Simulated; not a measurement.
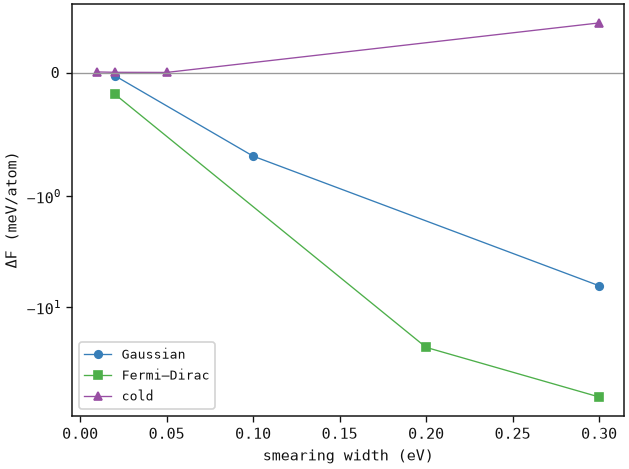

Free energy against smearing width for several smearing schemes.
The run: Ti2O (P-3m1, 3 atoms in the cell), by DFT PBEsol, scalar-relativistic, plane waves, PAW; cutoff 420 eV, 18×18×10 k-mesh.
ΔF is counted from the tetrahedron result.

Which schemes tolerate a large width?

Answer. Gaussian smearing: −6.4 meV/atom at 0.3 eV. Fermi–Dirac smearing: −64 meV/atom at 0.3 eV. Cold smearing: within 1 meV/atom of zero at 0.3 eV. Fermi–Dirac and Gaussian smearing lower the free energy by a term of second order in the width, Fermi–Dirac the more as its tails are broader at the same width; Methfessel–Paxton and cold smearing are built to cancel that term.

Time and hardware: 11 timed runs behind this (PBEsol single point) took 9.4 to 33 s of wall time each (median 27 s), on one thread of Intel Xeon Platinum 8488C (Sapphire Rapids) or Intel Xeon at 2.5 GHz (Skylake/Cascade Lake). Shared hosts; development build.
